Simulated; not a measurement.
Run report: MoS2, single-point calculation (part 2 of 2)

MoS2 (slab, 15 atoms in the cell); DFT PBEsol, scalar-relativistic, plane waves, PAW, no spin polarisation; cutoff 420 eV, 9×4×1 k-mesh, Gaussian smearing of 0.05 eV. The structure derives from an entry of the Crystallography Open Database. It belongs to a series of runs on one base structure; here: (1 0 1) slab cut from the bulk.

Output, continued
```
--- Forces (eV/Å), atoms counted from 1 ---
  atom   1  Mo     0.00002938     0.45933301     3.31562519
  atom   2  S      0.00009901    -0.48728235    -1.62008292
  atom   3  S     -0.00019797     0.02431547    -1.70881392
  atom   4  Mo    -0.00008786     0.03505658     0.24039687
  atom   5  S     -0.00002079     0.05114768    -0.07311603
  atom   6  S      0.00011244    -0.07821792    -0.04581354
  atom   7  Mo     0.00035484    -0.00544513    -0.08663214
  atom   8  S     -0.00056543     0.02113187     0.03240833
  atom   9  S     -0.00079769    -0.02379715     0.03740703
  atom  10  Mo     0.00330855    -0.02252116    -0.33499149
  atom  11  S      0.00298208    -0.00048722     0.13205963
  atom  12  S     -0.00412198     0.09898506     0.21207248
  atom  13  Mo    -0.00258394    -0.18939723     0.64258566
  atom  14  S     -0.02915333    -0.67698306    -0.08533069
  atom  15  S      0.03064272     0.79414510    -0.65778960
  max |Σ_I F_I| component: 1.64e-5 eV/Å
--- Stress (GPa, compression-positive) ---
       -2.488179       0.009677       0.002923
        0.009677      -1.680666      -0.074839
        0.002924      -0.074839      -2.218137
  P = ⅓ Tr σ = -2.1290 GPa (-21.290 kbar)
--- Band table (eV; the first three rows and the last of 19) ---
  k-point 0: bands = ["-58.8107", "-58.7341", "-58.7008", "-58.6119", "-58.2893", "-33.0469", "-32.9800", "-32.9377", "-32.9302", "-32.8835", "-32.8811", "-32.8389", "-32.7937", "-32.7797", "-32.7300", "-32.6877", "-32.6372", "-32.6316", "-32.3643", "-31.9996", "-12.2255", "-11.8049", "-11.1998", "-10.6862", "-10.5901", "-10.5245", "-10.3170", "-10.1360", "-9.5371", "-9.0232", "-4.1047", "-3.8357", "-3.7160", "-3.3495", "-2.8112", "-2.6572", "-2.2092", "-1.9641", "-1.7586", "-1.1619", "-1.1478", "-1.0641", "-0.9687", "-0.8138", "-0.4873", "-0.3197", "-0.3112", "-0.0617", "0.2411", "0.2517", "0.3860", "0.4376", "0.4857", "0.5654", "0.6912", "0.9189", "0.9651", "1.0748", "1.1485", "1.3928", "1.4559", "1.9387", "2.2134", "2.7643", "2.8204", "2.8294", "3.5472", "3.6008", "3.7682", "3.8516", "4.1806", "4.3477", "4.3824", "4.5769", "4.7236", "4.8752", "4.9115", "5.0273", "5.1452", "5.2470"]
  k-point 1: bands = ["-58.8107", "-58.7341", "-58.7008", "-58.6119", "-58.2893", "-33.0469", "-32.9800", "-32.9377", "-32.9302", "-32.8835", "-32.8811", "-32.8389", "-32.7937", "-32.7797", "-32.7300", "-32.6877", "-32.6372", "-32.6316", "-32.3643", "-31.9996", "-12.1364", "-11.7230", "-11.1314", "-10.8451", "-10.6552", "-10.5412", "-10.4054", "-10.1832", "-9.4793", "-9.1149", "-3.8105", "-3.7183", "-3.4539", "-3.1487", "-2.7549", "-2.6301", "-2.1157", "-2.0595", "-1.7338", "-1.3330", "-1.1211", "-1.0508", "-0.8265", "-0.7902", "-0.5629", "-0.4945", "-0.2931", "-0.1027", "-0.0741", "0.1732", "0.2549", "0.3448", "0.4529", "0.4561", "0.5734", "0.6077", "0.7295", "0.9073", "1.0419", "1.2602", "1.8215", "2.1144", "2.2833", "2.7522", "2.7661", "2.9335", "3.4764", "3.5515", "3.8382", "3.8446", "4.3363", "4.3391", "4.5090", "4.6066", "4.8169", "4.8436", "4.8861", "5.0952", "5.1180", "5.1898"]
  k-point 2: bands = ["-58.8107", "-58.7341", "-58.7008", "-58.6119", "-58.2893", "-33.0469", "-32.9800", "-32.9377", "-32.9302", "-32.8835", "-32.8811", "-32.8389", "-32.7937", "-32.7797", "-32.7300", "-32.6877", "-32.6372", "-32.6316", "-32.3643", "-31.9996", "-12.0230", "-11.6199", "-11.0509", "-11.0154", "-10.7973", "-10.5298", "-10.4623", "-10.2546", "-9.3585", "-9.2682", "-3.7130", "-3.2487", "-3.1870", "-2.8653", "-2.8422", "-2.4113", "-2.2486", "-1.9419", "-1.7201", "-1.5929", "-1.1183", "-1.0931", "-1.0470", "-0.7655", "-0.5657", "-0.5014", "-0.3243", "-0.2727", "-0.1539", "-0.0887", "-0.0553", "0.2687", "0.2915", "0.4255", "0.5193", "0.5726", "0.6483", "0.8485", "1.0949", "1.3097", "1.7802", "1.8958", "2.4968", "2.6824", "2.9368", "3.0444", "3.3083", "3.5559", "3.8244", "3.9207", "4.3047", "4.4481", "4.7129", "4.7357", "4.7837", "4.8377", "4.8897", "4.9875", "5.1272", "5.1720"]
  k-point 18: bands = ["-58.7884", "-58.7070", "-58.6826", "-58.5917", "-58.2711", "-33.1826", "-33.0894", "-33.0703", "-32.9930", "-32.9351", "-32.8712", "-32.8599", "-32.8490", "-32.8073", "-32.7796", "-32.7574", "-32.7260", "-32.6716", "-32.3426", "-32.2246", "-10.5498", "-10.4037", "-10.2448", "-10.1575", "-10.1220", "-10.0962", "-10.0600", "-10.0220", "-8.8150", "-8.2835", "-3.8047", "-3.7465", "-3.4476", "-3.2890", "-3.2105", "-3.0062", "-2.7840", "-2.5827", "-2.4082", "-2.1466", "-2.0737", "-2.0348", "-1.8255", "-1.3681", "-1.3217", "-1.1751", "-1.1550", "-0.9475", "-0.3626", "-0.1993", "-0.0948", "0.0478", "0.0953", "0.1300", "0.2833", "0.4014", "0.5839", "0.7314", "0.9327", "1.2551", "1.3182", "1.5944", "2.0464", "2.1824", "2.8131", "2.9347", "3.0891", "3.1294", "4.0524", "4.2697", "4.2851", "4.3835", "4.6018", "4.6909", "4.7547", "4.9247", "5.2538", "5.4333", "5.6058", "5.9802"]
```

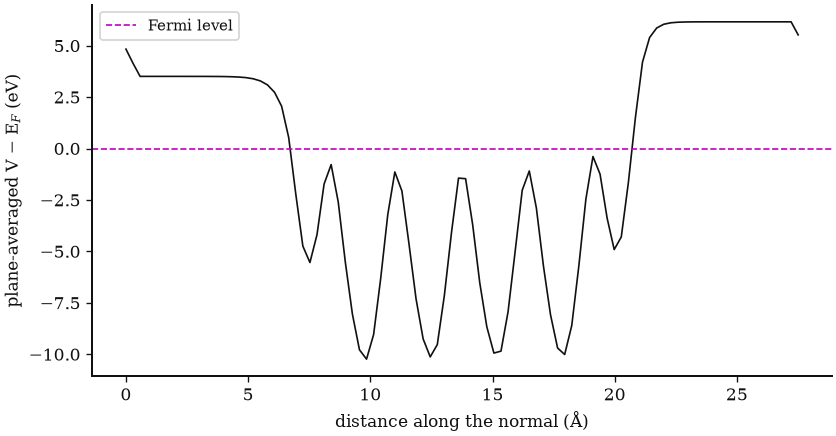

**Figure 1.** Plane average of the electrostatic potential energy of an electron across the cell, from the Fermi level. The vacuum level lies 6.16 eV above the Fermi level on the upper side and 3.51 eV on the lower.

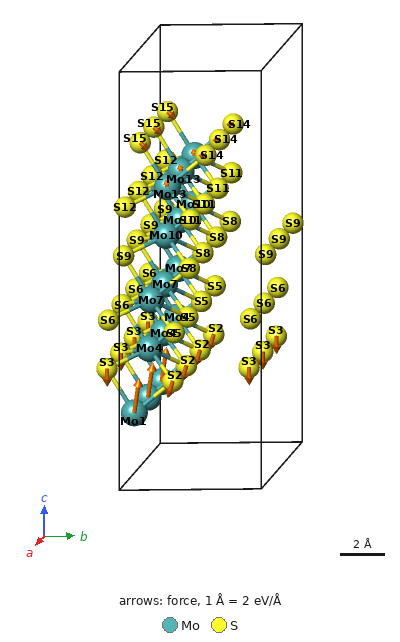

**Figure 2.** Forces on the atoms as orange arrows (ball-and-stick view of the 3 × 1 repeat of the cell, with the vacuum cut short, seen slightly off an axis; bonded neighbours outside the cell are drawn too; atoms are numbered from 1 in the order of the input); the smallest are left out. The largest act on Mo1 (3.35 eV/Å); S3 (1.71 eV/Å); S2 (1.69 eV/Å); S15 (1.03 eV/Å). The geometry is not a stationary point of this energy.

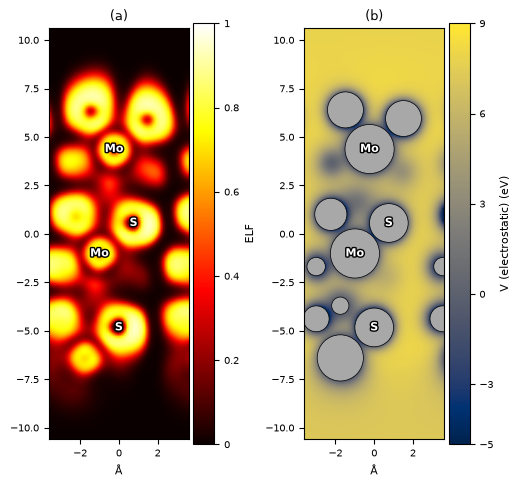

**Figure 3.** (a) electron localisation function; (b) electrostatic potential (local pseudopotential plus Hartree) felt by an electron on the (100) plane of the calculation cell, a cut from vacuum to vacuum. Grey discs, where drawn, cover atomic cores. Atoms in the plane: S and Mo. Mo–S (2.39 Å): the ELF is about 0.45 at the midpoint. The strong features right at Mo lie inside the PAW spheres (semicore, d or f shells) and say nothing about bonding. The fields are those of the smooth PAW valence density.

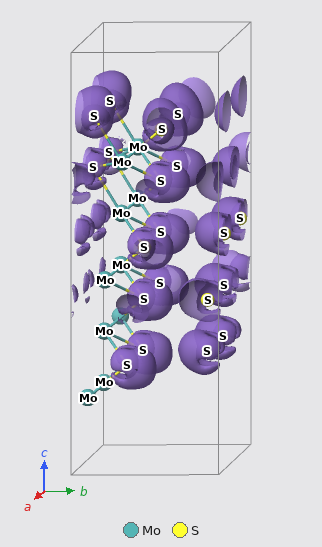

**Figure 4.** Isosurface of the ELF at 0.8 (purple), seen slightly off an axis. Only the valence region is drawn (cores and ρ < 0.01 e/Å³ removed). Sticks mark near contacts. Values along some short contacts: Mo–S (2.39 Å): the ELF is about 0.45 at the midpoint.

This output came from the following input.

Input file
```yaml
crystal:
  lattice:
    - [3.1431208307, 0.0, 0.0]
    - [-1.5715604153, 6.3484650716, 0.0]
    - [0.0, 0.0, 27.7950204964]
  atoms:
    - { symbol: Mo, position: [0.5306428737, 0.0612857473, 0.2698325047] }
    - { symbol: S, position: [0.6725497385, 0.345099477, 0.3264368099] }
    - { symbol: S, position: [0.4296315147, 0.8592630294, 0.3424609647] }
    - { symbol: Mo, position: [0.0612832925, 0.122566585, 0.3667591374] }
    - { symbol: S, position: [0.2031901574, 0.4063803147, 0.4233634425] }
    - { symbol: S, position: [0.9602719335, 0.9205438671, 0.4393875973] }
    - { symbol: Mo, position: [0.5919237114, 0.1838474227, 0.46368577] }
    - { symbol: S, position: [0.7338305762, 0.4676611524, 0.5202900751] }
    - { symbol: S, position: [0.4909123524, 0.9818247048, 0.53631423] }
    - { symbol: Mo, position: [0.1225641302, 0.2451282604, 0.5606124027] }
    - { symbol: S, position: [0.2644709951, 0.5289419901, 0.6172167078] }
    - { symbol: S, position: [0.0215527712, 0.0431055425, 0.6332408626] }
    - { symbol: Mo, position: [0.6532045491, 0.3064090981, 0.6575390353] }
    - { symbol: S, position: [0.7951114139, 0.5902228278, 0.7141433404] }
    - { symbol: S, position: [0.5521931901, 0.1043863802, 0.7301674953] }
basis:
  ecutwfc: 420
kpoints:
  mp_grid: { grid: [9, 4, 1] }
hamiltonian:
  xc: pbesol
scf:
  occupations: { method: gaussian, width: 0.05 }
output:
  forces: true
  stress: true
  eigenvalues: true
  write_density: true
  write_potential: true
  elf: true
  volumetric_format: npy
efield:
  axis: 3
  dipole_correction: true
  ramp_width: 0.04
```

Run as:
```bash
dft run input.yaml --threads 2 --pin off --max-ram 5120MiB --backend cpu --events-out ev --progress --plain --runs-dir out
```

Key numbers

- outcome: converged
- electrons treated: 130
- free energy: −33341.6379 eV
- work function, top face: 6.16 eV
- work function, bottom face: 3.51 eV
- Fermi energy: 2.713 eV
- gap on the k-point mesh: none (metallic)
- work function (upper face): 6.16 eV
- largest force (length of the vector): 3.347 eV/Å
- hardware: 2 threads of Arm Neoverse V2, 24 GiB of memory available, shared host
- wall time: 81 s (CPU time 2.7 min)
- peak memory: 1.2 GiB

Remarks

Warnings of the run: the k-point mesh lowers the symmetry that the run can use; the exchange-correlation potential is rough where the density is thin.
